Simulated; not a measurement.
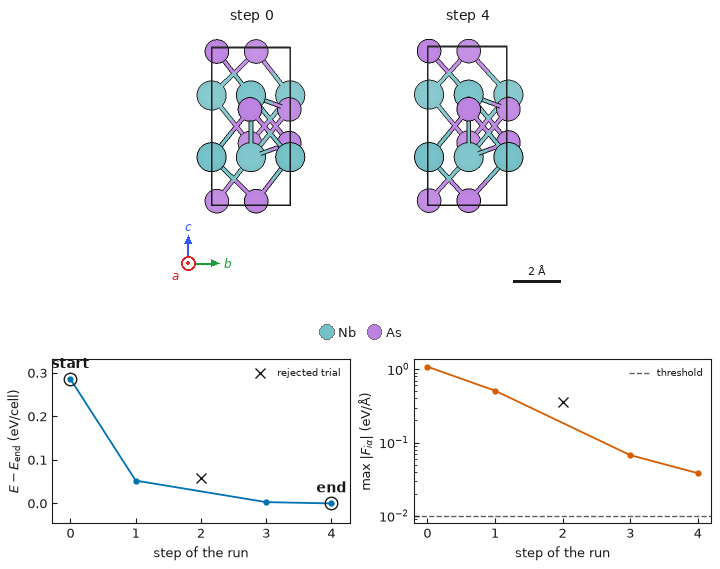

First and last geometry of a relaxation of crystalline NbAs₂ (set up in C2), with the history of the run. A ball-and-stick model of the conventional cell (2 times the calculation's cell), seen along the a axis. Lengths and directions refer to the drawn axes.

Case: relaxed functional: r2SCAN.

These are results of DFT r2SCAN, scalar-relativistic, plane waves, PAW, not measurements. (plane-wave cutoff 500 eV; k-point mesh 12 × 12 × 6; occupations gaussian; smearing width 0.1 eV; no spin polarisation; cell and atoms relaxed; force threshold 0.01 eV/Å; at most 60 steps)

**What do the curves and the structures tell?**

The run was cut off at its time limit before the relaxation converged, so the last structure is only a point on the way. Over 3 accepted moves (4 points after the start) the energy falls by 0.286 eV per cell of the calculation. The largest force component goes from 1.1 to 0.038 eV/Å. Pressure: 3.38 GPa at the start and 0.10 GPa at the end. The line search rejected the trial step at point 2 of the run, counted from 0. The largest moves relative to the cell, 0.17 Å, are those of As atoms. By element the largest moves are As 0.17 Å, Nb 0.06 Å. Cell: a 9.357 → 9.376 Å (+0.2 %), b 3.382 → 3.412 Å (+0.9 %), c 7.792 → 7.833 Å (+0.5 %). Volume +1.7 %. Among the contacts that change: As–Nb 2.823 → 2.670 Å, As–Nb 2.537 → 2.671 Å, As–Nb 2.665 → 2.713 Å, Nb–Nb 3.007 → 3.044 Å. Bond angles that change, for instance: Nb–As–Nb 120.0° → 115.2°, Nb–As–Nb 110.3° → 115.2°. The space group (tolerance 0.01 Å) goes from C2 (No. 5) to C2/m (No. 12). Cost: 11 min on 1 thread of Intel(R) Xeon(R) 6975P-C (Granite Rapids) (shared host), peak memory 1.6 GiB.

```
step  E − E(0), meV/atom  largest force component, eV/Å  pressure, GPa  volume, Å³/atom      note
   0                0.00                         1.0843           3.38           17.893          
   1              -38.91                         0.5104          -1.30           18.453          
   2              -37.92                         0.3586          -0.45           18.184  rejected
   3              -47.16                         0.0674          -0.47           18.301          
   4              -47.67                         0.0383           0.10           18.196
```
